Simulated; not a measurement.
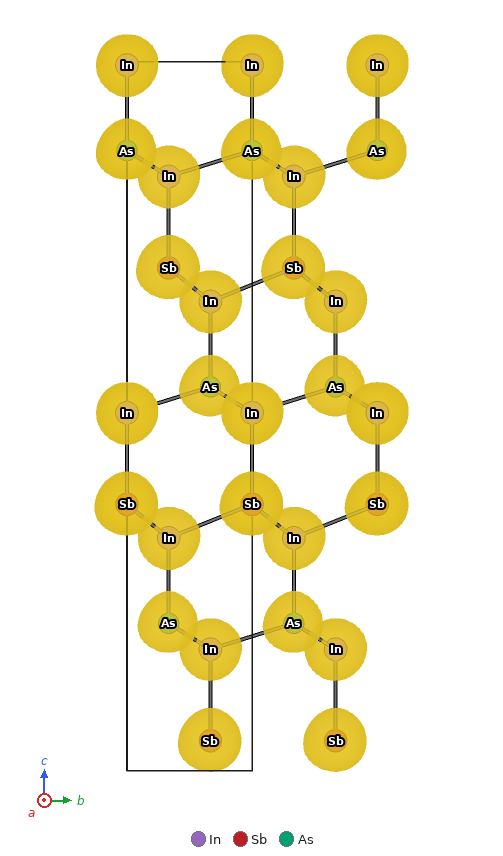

The picture shows: In$_{2}$SbAs. Isosurface of the valence electron density at 0.6 e/Å³ (yellow), seen along the a axis. Sticks mark near contacts.

Space group R3m; a cell that goes back to a database of computed crystals (as listed there, or changed since), not necessarily the ambient phase.

Computed with DFT PBEsol, scalar-relativistic, plane waves, PAW.

```
In Sb As
1.0
     4.45774    0.00000    0.00000
    -2.22887    3.86051    0.00000
     0.00000    0.00000   21.87212
In Sb As
6 3 3
Direct
  0.66667 0.33333 0.32838
  0.33333 0.66667 0.66172
  0.00000 0.00000 0.99505
  0.33333 0.66667 0.17135
  0.00000 0.00000 0.50469
  0.66667 0.33333 0.83802
  0.33333 0.66667 0.04236
  0.00000 0.00000 0.37569
  0.66667 0.33333 0.70903
  0.66667 0.33333 0.20790
  0.33333 0.66667 0.54123
  0.00000 0.00000 0.87457
```

**How is the density connected at this value?**

At this value the density breaks into separate islands; it holds about 75 % of the electrons treated as valence (semicore included). It bridges none of the near contacts. It is pinched off along the sampled In–As (2.64 Å), In–Sb (2.77 Å), In–As (2.69 Å) and In–Sb (2.82 Å) contacts. On the grid the lowest density along these lines, outside the cores, is 0.4 e/Å³ (In–As, 2.64 Å), 0.37 e/Å³ (In–Sb, 2.77 Å), 0.37 e/Å³ (In–As, 2.69 Å) and 0.35 e/Å³ (In–Sb, 2.82 Å).

A run of the PBEsol single point behind this (4 atoms in its input) took 6.2 min on one thread of Arm Neoverse V2, with a peak memory of 1.6 GiB. Launch command: `dft run input.yaml --threads 1 --pin off --max-ram 2560MiB --backend cpu --events-out ev --progress --plain --runs-dir out`. The host was shared, and the program was a development build.
